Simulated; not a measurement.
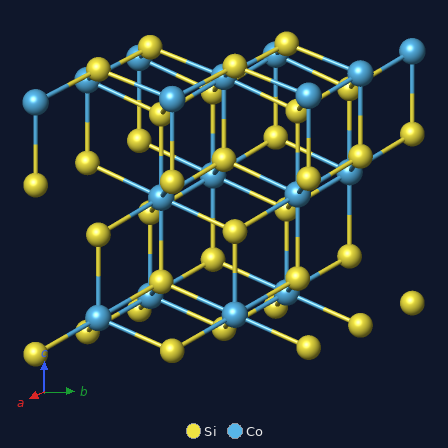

System: Ge on a slab of content CoSi₂. The picture shows the clean slab (repeated in the plane, vacuum cut away).

The given structure:
```yaml
crystal:
  lattice:
    - [3.75650, 0.00000, 0.00000]
    - [-1.87830, 3.25320, 0.00000]
    - [0.00000, 0.00000, 24.66790]
  atoms:
    - { symbol: Si, position: [0.00000, 0.00000, 0.34458] }
    - { symbol: Co, position: [0.66667, 0.33333, 0.37566] }
    - { symbol: Si, position: [0.33333, 0.66667, 0.40675] }
    - { symbol: Si, position: [0.66667, 0.33333, 0.46892] }
    - { symbol: Co, position: [0.33333, 0.66667, 0.50122] }
    - { symbol: Si, position: [0.00000, 0.00000, 0.53427] }
    - { symbol: Si, position: [0.33333, 0.66667, 0.59464] }
    - { symbol: Co, position: [0.00000, 0.00000, 0.62718] }
    - { symbol: Si, position: [0.66667, 0.33333, 0.65459] }
```

Computed with an electronic-structure code: adsorption at several starting sites on a slab cut from the named crystal, one adsorbate a surface cell, the lower planes held, the adsorption energy counts from the clean slab and the free, spin-polarised adsorbate, negative where bound, plane waves with PAW datasets, Γ-centred k mesh. Level: PBEsol, no spin polarisation.

```
                   setting             value
           crystal formula             CoSi2
crystal space group number               225
            Miller index h                 1
            Miller index k                 1
            Miller index l                 1
                 top plane                Si
              bottom plane                Si
                    planes                 9
              surface cell            (1, 1)
     slab thickness as cut            7.67 Å
                    vacuum              17 Å
              surface area          12.22 Å²
               wave cutoff            420 eV
                    k mesh             9×9×1
               occupations          Gaussian
            smearing width            0.1 eV
                  boundary  dipole corrected
                 adsorbate                Ge
```

Sites are named by a rule of distances and placed in fractions of the cell vectors a and b; the slab's top layers relax too; key: 1 = top site at (0.67, 0.33); 2 = bridge site at (0.83, 0.67); 3 = top site at (0.00, 0.00).

What does the calculation give for the adsorption energy of each starting site?

The adsorbate slid sideways from no. 2 (by 1.1 Å). Among these starts the lowest are no. 2 and no. 3, which are equal within what the calculation resolves; no. 1 is 0.977 eV higher. In rising order: no. 2 (−4.496), no. 3 (−4.496), no. 1 (−3.519), in eV. The height over highest slab atom, in Å, is 2.384 for no. 1, 1.643 for no. 2 and 1.643 for no. 3. The lateral move, in Å, is 0.00 for no. 1, 1.08 for no. 2 and 0.00 for no. 3.

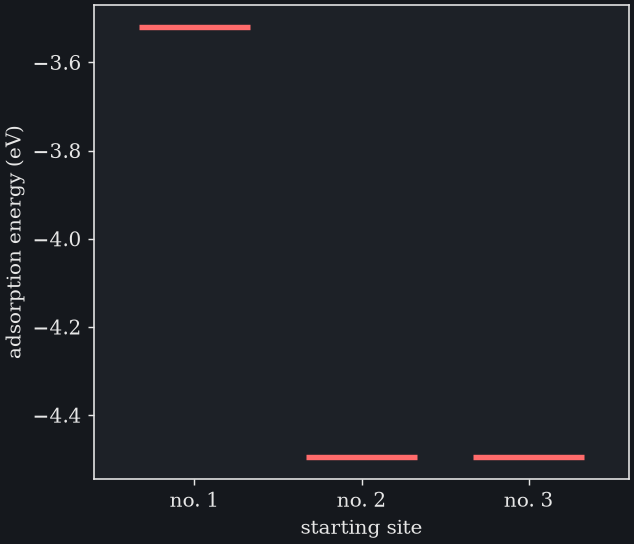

Keep in mind: no spin polarisation, a magnetic state may lie lower; xc potential rough in thin density.

Run times: 4 timed runs behind this (PBEsol relaxation; inputs of 9 to 10 atoms) needed 11 to 74 s of wall time each, on 2 threads of AMD EPYC 9R45 (Zen 5). Launch command: `dft run input.yaml --threads 2 --pin off --max-ram 5120MiB --backend cpu --events-out ev --progress --plain --runs-dir out`. The hosts were shared, so the times are rough. The program was a development build.
